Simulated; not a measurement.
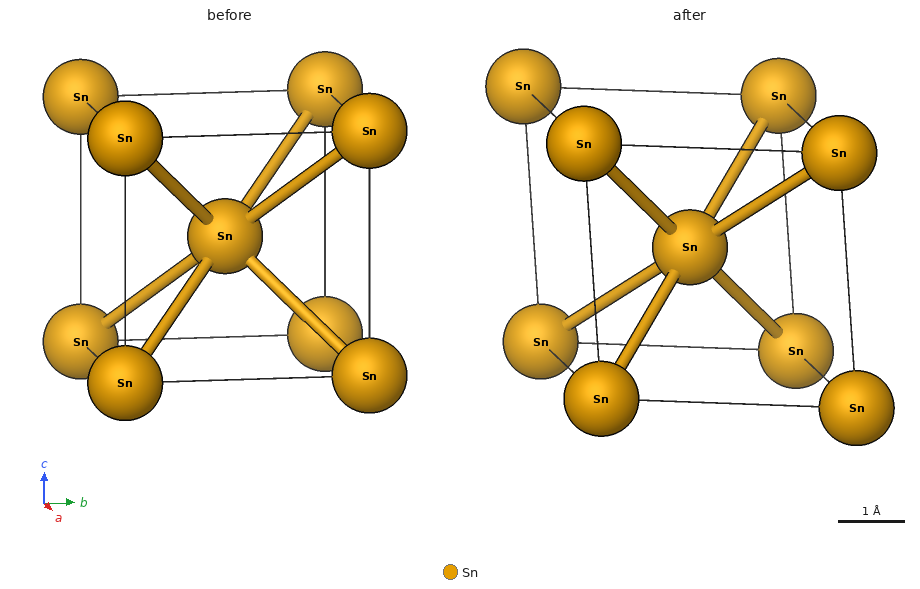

Left: a symmetric starting cell of Sn. Right: the same structure after one change, at the same scale. Style: ball-and-stick. Shown: the conventional cell (2 times the calculation's cell), slightly off an axis. Lengths and directions refer to the drawn axes.

The calculation used DFT PBEsol, scalar-relativistic, plane waves, PAW. Set-up: plane-wave cutoff 420 eV; k-point mesh 15 × 15 × 15; occupations gaussian; smearing width 0.1 eV; no spin polarisation.

Question: What distinguishes the right structure from the left one?

Answer: The cell is strained by +15.4 % along [1 1 −1] and −2.6 % across it (volume +9.5 %), the atoms keeping their fractional coordinates. No relaxation follows. The starting cell wasn't computed here and needn't be at equilibrium, so the pressure needn't be due to the change alone.

Question: What does the change do?

Answer: Some distances before and after: Sn–Sn 3.282 → 3.267 to 3.787 Å. The space group (tolerance 0.01 Å) goes from Im-3m (No. 229) to R-3m (No. 166). The pressure is −4.5 GPa (not all of it need come from the change, since the unchanged cell can be under pressure at this level too). The principal stresses (compression positive) are −5.4 GPa along [1 1 −1] and −4.1 GPa across it. All forces vanish by symmetry.

Time and hardware: the PBEsol single point behind this took 28 s on one thread (processor not recorded). Launch command: `dft run input.yaml --threads 1 --pin off --max-ram 1331MiB --backend cpu --events-out ev --progress --plain --runs-dir out`. The program was a development build.
